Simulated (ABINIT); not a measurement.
System: TaSi₂, space group P6_222 (No. 180).

Input of the run:
```
# Datasets: one volume each
ndtset 7
scalecart1 3*0.9795861087
scalecart2 3*0.9864848297
scalecart3 3*0.9932883884
scalecart4 3*1.0000000000
scalecart5 3*1.0066227096
scalecart6 3*1.0131594038
scalecart7 3*1.0196128224

# Pseudopotentials
pp_dirpath "./"
pseudos "Ta.upf, Si.upf"

# Structure
acell 3*1.0
rprim
     9.0328908757     0.0000000000     0.0000000000
    -4.5164454379     7.8227129680     0.0000000000
     0.0000000000     0.0000000000    12.4041622820
ntypat 2
znucl 73 14
natom 9
typat 1 1 1 2 2 2 2 2 2
xred
     0.0000000000     0.5000000000     0.1666666667
     0.5000000000     0.5000000000     0.8333333333
     0.5000000000     0.0000000000     0.5000000000
     0.3333000000     0.1666500000     0.1666666667
     0.1666500000     0.8333500000     0.8333333333
     0.8333500000     0.6667000000     0.5000000000
     0.6667000000     0.8333500000     0.1666666667
     0.8333500000     0.1666500000     0.8333333333
     0.1666500000     0.3333000000     0.5000000000

# Plane-wave basis
ecut 29.0

# k points
kptopt 1
ngkpt 7 7 4
nshiftk 1
shiftk 0.0 0.0 0.0

# Exchange and correlation
ixc -116133

# Bands and occupations
nband 38
occopt 3
tsmear 0.05 eV

# SCF cycle
nstep 100
tolvrs 1.0e-10

# Output
iomode 3
prtwf 0
prtden 0
prteig 0
prtebands 0
```

Command:
```bash
mpirun --bind-to none -np 4 abinit run.abi > log 2>&1
```

Method: plane-wave DFT, no spin polarisation; energies at scaled volumes of the given cell, shape and fractions fixed, counted from the fit's minimum, third-order Birch-Murnaghan fit (ABINIT 10.8.3). Level: PBEsol.

k mesh 7×7×4; occupations Fermi–Dirac; smearing width 0.05 eV; potentials PseudoDojo NC SR PBEsol v0.4.1 standard; wave cutoff 789.1 eV.

What does the calculation give for the energy against volume? The volume takes the values 13.57, 13.85, 14.14, 14.43, 14.72, 15.01, 15.30 Å³/atom.

A third-order Birch–Murnaghan fit gives V0 = 14.34 Å³/atom, B0 = 195 GPa and B′ = 4.3. The energy is 27.63 meV/atom at volume 13.57 Å³/atom and 35.04 meV/atom at 15.30 Å³/atom; the lowest computed point is at volume 14.43 Å³/atom (0.39 meV/atom).

```tsv
volume (Å³/atom)	energy (meV/atom)
13.57	27.63
13.85	10.39
14.14	1.60
14.43	0.39
14.72	6.01
15.01	17.77
15.30	35.04
```

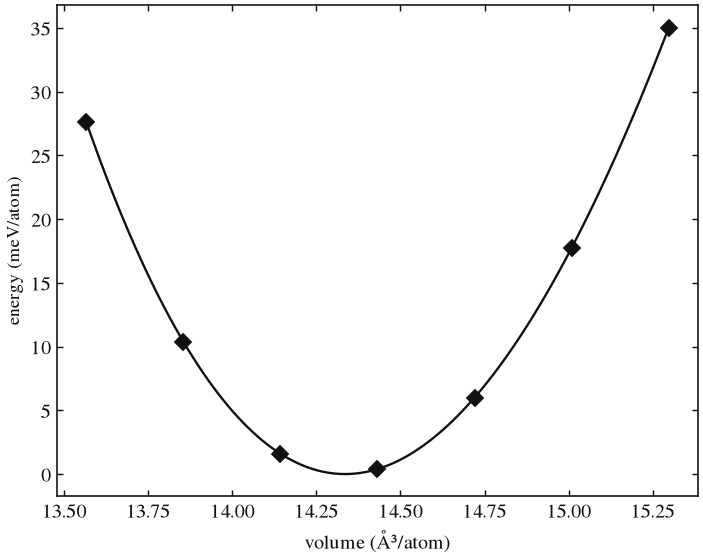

Limits of the calculation: pressures at fixed basis lie under the slope of the energies; the atomic fractions, and in a volume scan the shape, are frozen while scaling, which makes layered, chain and framework solids too stiff.

Time and hardware: the PBEsol equation of state behind this (9 atoms in its input) needed 8 min on 4 MPI ranks of Arm Neoverse V2. The host was shared with other jobs, which can slow a run.
